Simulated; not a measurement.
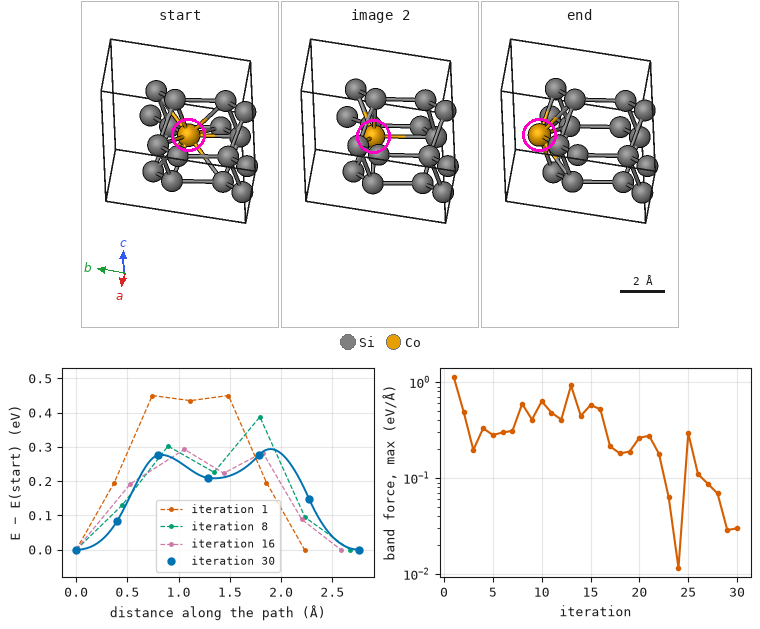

A nudged-elastic-band calculation for a defect cell of composition CoSi16 (17 atoms in the cell). Images are numbered from 0 (start) to 6 (end). The plot follows the band through its iterations. A ball-and-stick model of the reduced simulation cell (origin moved), seen from a free direction. The moving atom is ringed, with any periodic copies. Lengths and directions refer to the drawn axes. Bonds to atoms that aren't drawn are left out.

Theory: DFT r2SCAN, scalar-relativistic, plane waves, PAW.

Input
```yaml
crystal:
  lattice:
    - [0.0, 5.44370238, -5.44370238]
    - [5.44370238, 5.44370238, 0.0]
    - [5.44370238, 0.0, -5.44370238]
  atoms:
    - { symbol: Si, position: [0.1331464382, 0.1251523538, 0.1252371047] }
    - { symbol: Si, position: [0.1236512142, 0.6250907963, 0.1286322789] }
    - { symbol: Si, position: [0.6173396849, 0.1252735196, 0.125142757] }
    - { symbol: Si, position: [0.6297948738, 0.6209233301, 0.1205012351] }
    - { symbol: Si, position: [0.1235501075, 0.1286462893, 0.6251038458] }
    - { symbol: Si, position: [0.1254743839, 0.6254406536, 0.6255069912] }
    - { symbol: Si, position: [0.6297194785, 0.1205471308, 0.6208891003] }
    - { symbol: Si, position: [0.6245256161, 0.6255120378, 0.6254671115] }
    - { symbol: Si, position: [0.2544121283, 0.7494683898, 0.2498961542] }
    - { symbol: Si, position: [0.2472061203, 0.2532243317, 0.2532509295] }
    - { symbol: Si, position: [0.7472140371, 0.7495484964, 0.2498405978] }
    - { symbol: Si, position: [0.7549346432, 0.245541037, 0.245509735] }
    - { symbol: Si, position: [0.2488399929, 0.7516497966, 0.7516184515] }
    - { symbol: Si, position: [0.2543543524, 0.2498372306, 0.749525492] }
    - { symbol: Si, position: [0.7526066884, 0.7479096812, 0.7478553355] }
    - { symbol: Si, position: [0.7471487029, 0.2499092037, 0.7494617885] }
    - { symbol: Co, position: [-0.0049542171, 0.005360634, 0.0053960054], spin: 1.4 }
basis:
  ecutwfc: 500
  xc_grid: 3
kpoints:
  mp_grid: { grid: [2, 2, 2], shift: [0.0, 0.0, 0.0] }
hamiltonian:
  xc: r2scan
scf:
  occupations: { method: gaussian, width: 0.02 }
output:
  forces: true
magnetization:
  spin_polarized: true
neb:
  images: 5
  f_tol: 0.05
  max_iterations: 70
  order_check: false
  final_atoms:
    - { symbol: Si, position: [0.1200653568, 0.129458963, 0.1209854153] }
    - { symbol: Si, position: [0.1223933116, 0.6270903188, 0.1233717052] }
    - { symbol: Si, position: [0.6206456476, 0.1251627694, 0.1287170749] }
    - { symbol: Si, position: [0.6205878717, 0.6255316102, 0.1287766723] }
    - { symbol: Si, position: [0.1278512971, 0.1250907963, 0.6215196951] }
    - { symbol: Si, position: [0.1277859629, 0.6254515036, 0.6216031313] }
    - { symbol: Si, position: [0.6277938797, 0.1217756683, 0.6286813815] }
    - { symbol: Si, position: [0.6261600071, 0.6233502034, 0.6271082409] }
    - { symbol: Si, position: [0.2452051262, 0.7540766699, 0.246219439] }
    - { symbol: Si, position: [0.2452805215, 0.2544528692, 0.2461557096] }
    - { symbol: Si, position: [0.7495256161, 0.7495593464, 0.2514220286] }
    - { symbol: Si, position: [0.7418535618, 0.2498476462, 0.2585358966] }
    - { symbol: Si, position: [0.2504743839, 0.7494879622, 0.7505047654] }
    - { symbol: Si, position: [0.2576603151, 0.2497264804, 0.7427559615] }
    - { symbol: Si, position: [0.7513487858, 0.7499092037, 0.7523742894] }
    - { symbol: Si, position: [0.7514498925, 0.2463537107, 0.7523002426] }
    - { symbol: Co, position: [-0.1200457829, 0.369639366, -0.1191975777] }
```

Launched with:
```bash
dft run input.yaml --threads 8 --pin off --max-ram 20480MiB --backend cpu --events-out ev --progress --plain --runs-dir out
```

### Judge this run.

The run is converged, with reservations. The band converged in 30 iterations. The largest component of the band force went from 1.1 to 0.03 eV/Å. The climbing image converged on the top of the path. Its curvatures weren't checked. The first iteration put the highest image at 0.450 eV. The barrier is about 0.276 eV in both directions, with image 2 at the top; the ends have the same energy. The profile has 2 maxima (images 2, 4) with a dip at image 3 (+0.210 eV), so the process runs in steps.

Limits of the set-up: the k-point mesh may be coarse for a cell with partly filled bands; the periodic images lie only 7.7 Å apart, so the values are limited by the cell's size.

The run took 88 min on 8 threads of Intel(R) Xeon(R) 6975P-C (Granite Rapids), on a shared host, peak memory 5.1 GiB.
